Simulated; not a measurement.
Read the following structure.

```cif
data_structure
_symmetry_space_group_name_H-M 'R 3 2 :H'
_symmetry_Int_Tables_number 155
_cell_length_a 11.5187
_cell_length_b 11.5187
_cell_length_c 11.5804
_cell_angle_alpha 90.000
_cell_angle_beta 90.000
_cell_angle_gamma 120.000
_cell_volume 1330.65
loop_
_atom_site_label
_atom_site_type_symbol
_atom_site_symmetry_multiplicity
_atom_site_Wyckoff_symbol
_atom_site_fract_x
_atom_site_fract_y
_atom_site_fract_z
_atom_site_occupancy
Si1 Si 9 e 0.21166 0.00000 0.50000 1
Te1 Te 9 e 0.77325 0.00000 0.50000 1
Te2 Te 9 d 0.66667 0.62619 0.33333 1
```

### What does this file describe?

Chemical formula SiTe$_{2}$. The symmetry is that of R32 (No. 155), on a rhombohedral (trigonal R) lattice. With Z = 9, the cell contains 9 Si, 18 Te. The polyhedra are SiTe4 tetrahedra; they share corners. Each Si atom is coordinated by four Te in a distorted tetrahedral arrangement at 2.53 to 2.56 Å. Te is coordinated by two Si in a bent arrangement at 2.53 to 2.56 Å. The bonds build a three-dimensional framework.

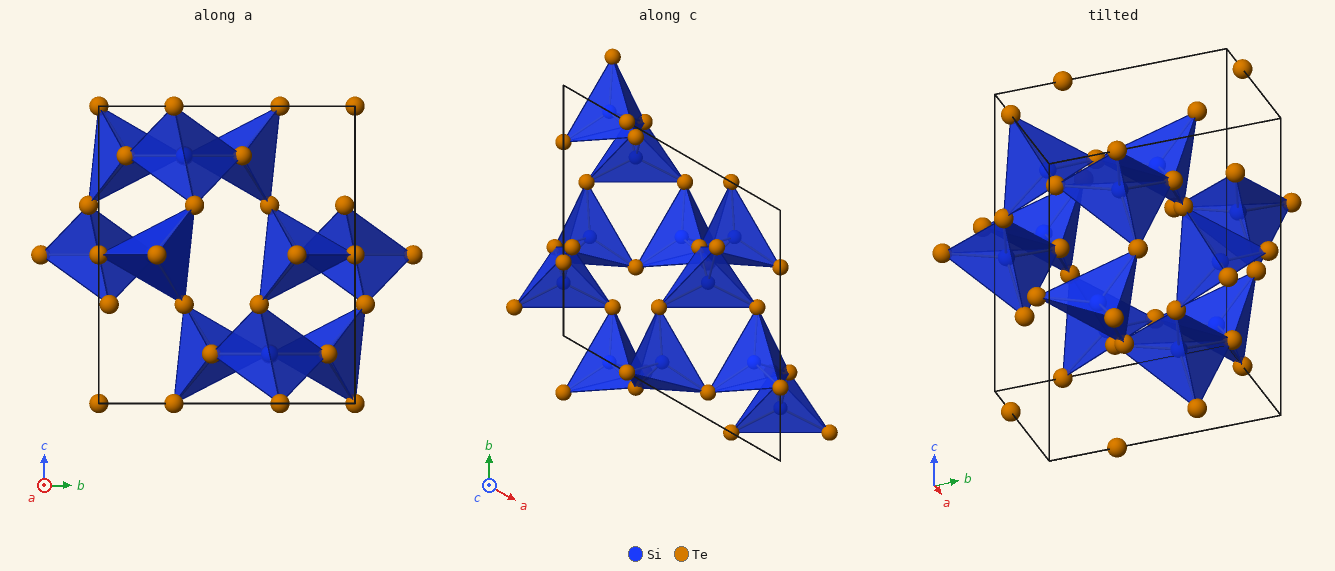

Shown here is a polyhedral view of the crystal, taken along the a axis, along the c axis and slightly off an axis. The wireframe shows the conventional unit cell. A few atoms beyond the faces are included. Colours: silicon blue, tellurium orange.

The structure was taken from a structure listed in the Materials Project, with elements exchanged, so it need not be a known form of the compound. The geometry comes from a coarse first relaxation with DFT PBE, scalar-relativistic, plane waves, PAW.

The PBE cell relaxation behind this (9 atoms in its input) took 66 s (wall time) on 2 threads of Arm Neoverse V2, with a peak memory of 0.7 GiB. Command: `dft run input.yaml --threads 2 --pin off --max-ram 5120MiB --backend cpu --events-out ev --progress --plain --runs-dir out`. The host was shared, so the time is rough. The program was a development build.
